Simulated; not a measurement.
**Energy of MoTe₂ along a strain of the cell**

System: MoTe₂ (3 atoms in the cell).
Method: DFT LDA+D3(BJ), scalar-relativistic, plane waves, PAW, no spin polarisation.

The 5 runs differ only in the geometry, by a strain of the cell at fixed fractional positions. Against run 3, the strain is εxx = −0.5 η, εyy = −0.5 η and εzz = η. The structure derives from a Materials Project entry.

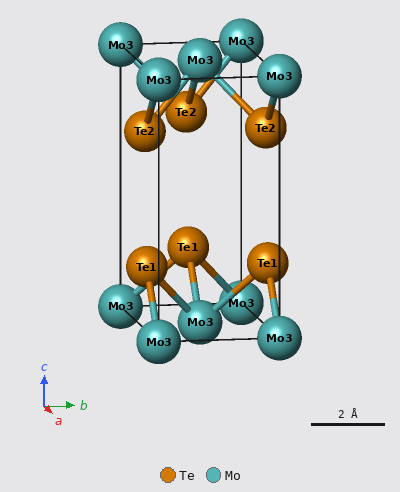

Figure 1. The structure of run 3 (ball-and-stick view of the cell 2 times as large as that of the calculation, set on its symmetry axes, seen slightly off an axis; atoms are numbered from 1 in the order of the input).

**Input of run 3**
```yaml
crystal:
  lattice:
    - [3.4095693229, 0.0, 0.0]
    - [-1.7047846614, 2.9527736496, 0.0]
    - [0.0, 0.0, 7.3772809327]
  atoms:
    - { symbol: Te, position: [0.3081028183, 0.6162056366, 0.7549996162] }
    - { symbol: Te, position: [0.3585638484, 0.7171276968, 0.2450003838] }
    - { symbol: Mo, position: [0.0, 0.0, 0.0] }
basis:
  ecutwfc: 420
kpoints:
  mp_grid: { grid: [9, 9, 4] }
hamiltonian:
  xc: lda
  pseudopotentials: { kind: paw }
  dispersion: d3bj
scf:
  occupations: { method: gaussian, width: 0.05 }
output:
  forces: true
  stress: true
  eigenvalues: true
```

Command:
```bash
dft run input.yaml --threads 1 --pin off --max-ram 2048MiB --backend cpu --events-out ev --progress --plain --runs-dir out
```

Run 2 differs from it as follows:
```diff
-    - [3.4095693229, 0.0, 0.0]
-    - [-1.7047846614, 2.9527736496, 0.0]
-    - [0.0, 0.0, 7.3772809327]
+    - [3.4692367861, 0.0, 0.0]
+    - [-1.734618393, 3.0044471885, 0.0]
+    - [0.0, 0.0, 7.1190761001]
```

**Results, with one run withheld**

```tsv
run	strain parameter η (%)	free energy per atom, from the lowest run given (meV)	pressure (GPa)	gap on the mesh (eV)
1	−7.0000	87.76	4.00	0.17
2	−3.5000	?	?	?
3	0.0000	0.00	0.69	0.86
4	3.5000	11.73	−0.25	0.57
5	7.0000	58.13	−0.68	0.23
```

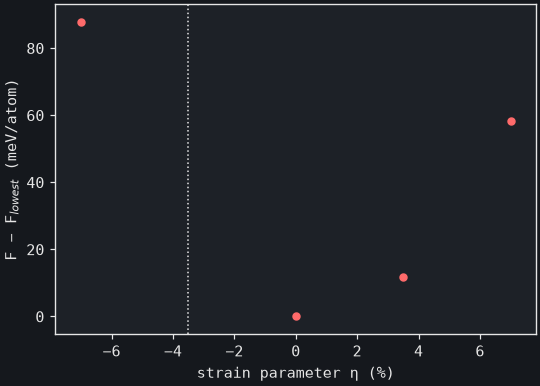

Figure 2. Free energy per atom of the runs given; the dotted line marks run 2.

Fit the runs given and predict run 2.

A quadratic polynomial in the coordinate, fitted to the 4 runs given, misses them by at most 0.52 meV per atom. With x = η − 0.8750, it reads F = −0.30757 + 0.49577 x + 1.482 x² (meV per atom). At run 2 it gives 25.89 meV per atom, and the run itself gives 24.52. The fit has its minimum at η = 0.7077 %. The gap on the mesh lies between 0.17 eV (run 1) and 0.86 eV (run 3); run 2 has 0.74 eV. These are gaps of this functional on this mesh, which can miss the band edges; they aren't the measured gap.

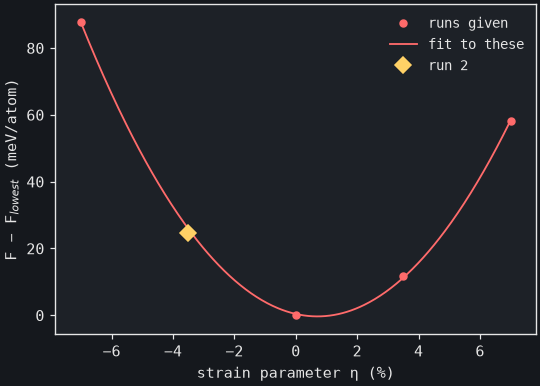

Figure 3. The fit and the withheld run.

**Output, shortened to warnings, some set-up lines, iterations and results (run 2)**
```
Warning: the engine holds no damping parameters fitted to this dispersion correction and functional, so the run takes those fitted to pbe (hamiltonian.dispersion, under Limitations)
Basis set: ecut = 420 eV, 1445 PW (Γ)
Symmetry: 2 space group operations
k-points: 95 of 324 (time reversal used)
Initial density: superposition of atomic densities (neutral atoms: chi_scale 0, normalization atom), corrected by the library's trained network
[...]
SCF iter   1: F=—  HF=-18499.368225 eV  |F-HF|=—  |Δ(HF+E_count)|=         —  Δρ=7.42e-3  dr2=2.13e-2  ethr=1.77e-3  ⟨swp⟩=6.2  Hψ=11624  notcnv=0
SCF iter   2: F=—  HF=-18499.365072 eV  |F-HF|=—  |Δ(HF+E_count)|=   3.15e-3  Δρ=3.87e-3  dr2=8.57e-3  ethr=4.63e-5  ⟨swp⟩=2.1  Hψ=4232  notcnv=0  defer=11
SCF iter   3: F=—  HF=-18499.363999 eV  |F-HF|=—  |Δ(HF+E_count)|=   1.07e-3  Δρ=1.76e-3  dr2=2.61e-3  ethr=1.86e-5  ⟨swp⟩=2.1  Hψ=3122  notcnv=0
SCF iter   4: F=—  HF=-18499.363530 eV  |F-HF|=—  |Δ(HF+E_count)|=   4.68e-4  Δρ=2.43e-4  dr2=1.12e-4  ethr=5.67e-6  ⟨swp⟩=2.0  Hψ=3296  notcnv=0
SCF iter   5: F=—  HF=-18499.363512 eV  |F-HF|=—  |Δ(HF+E_count)|=   1.84e-5  Δρ=8.72e-5  dr2=9.81e-6  ethr=2.44e-7  ⟨swp⟩=2.0  Hψ=3174  notcnv=0
SCF iter   6: F=—  HF=-18499.363511 eV  |F-HF|=—  |Δ(HF+E_count)|=   6.23e-7  Δρ=2.17e-5  dr2=7.17e-7  ethr=2.13e-8  ⟨swp⟩=2.0  Hψ=3261  notcnv=0
SCF iter   7: F=-18499.363511 eV  HF=-18499.363511 eV  |F-HF|=5.09e-9  |Δ(HF+E_count)|=   1.71e-7  Δρ=4.25e-6  dr2=2.02e-8  ethr=2.17e-10  ⟨swp⟩=6.8  Hψ=10773  notcnv=0
SCF 1 converged in 7 iterations: F = -18499.363511 eV  dr2 = 2.02e-8
SCF converged after 7 iterations
Free energy (F): -18499.363511 eV
Harris-Foulkes:  -18499.363511 eV  (|F-HF|=5.09e-9)
Internal energy: -18499.363511 eV  (E = F + TS)
E sigma→0 (E₀):  -18499.363511 eV
Fermi energy:    12.830379 eV
--- Per-component energies (eV) ---
  E_band       = -576.871700
  E_kinetic    = 812.892008
  E_local      = -4054.788805  (includes V_loc(G=0)·N_el)
  E_nonlocal   = -459.513931
  E_hartree    = 2240.657951
  E_xc         = -433.233460
  E_vxc        = -442.446528  (∫ρ·V_xc dr)
  E_paw        = -12110.919842  (= ΣΔE_a)
  E_vpaw       = -914.333539  (= ΣTr[D̂ρ^β])
  E_aug_tail   = -0.000346  (compensation charges beyond the density's cutoff)
  E_ewald      = -4494.661174
  E_disp       = -1.626051  (pairwise vdW)
  E_core_change = 1.830139  (= ΣΔE_core)
  E_smearing   = -0.000000  (= −TS)
  E_closure    = 0.000000  (closes the sum)
  Σ components = -18499.363511   (vs F -18499.363511, Δ=0.00e0)
--- Forces (eV/Å), atoms counted from 1 ---
  atom   1  Te     0.00000000     1.25448368    -0.76676037
  atom   2  Te    -0.00000000    -0.95293680     0.71798560
  atom   3  Mo    -0.00000000    -0.30154649     0.04877035
  max |Σ_I F_I| component: 4.42e-6 eV/Å
--- Stress (GPa, compression-positive) ---
       -0.500334       0.000000      -0.000000
        0.000000      -0.471352      -9.211718
       -0.000000      -9.211720       7.291723
  P = ⅓ Tr σ = 2.1067 GPa (21.067 kbar)
```

Notes on the run: the dispersion correction has no parameters fitted for this combination and takes those fitted for PBE.

Cost: 5 timed runs behind this (LDA+D3(BJ) single point; inputs of 3 atoms) needed 28 to 29 s of wall time each (median 28 s), on one thread of Arm Neoverse N1. The hosts were shared, so the times are rough. The program was a development build.
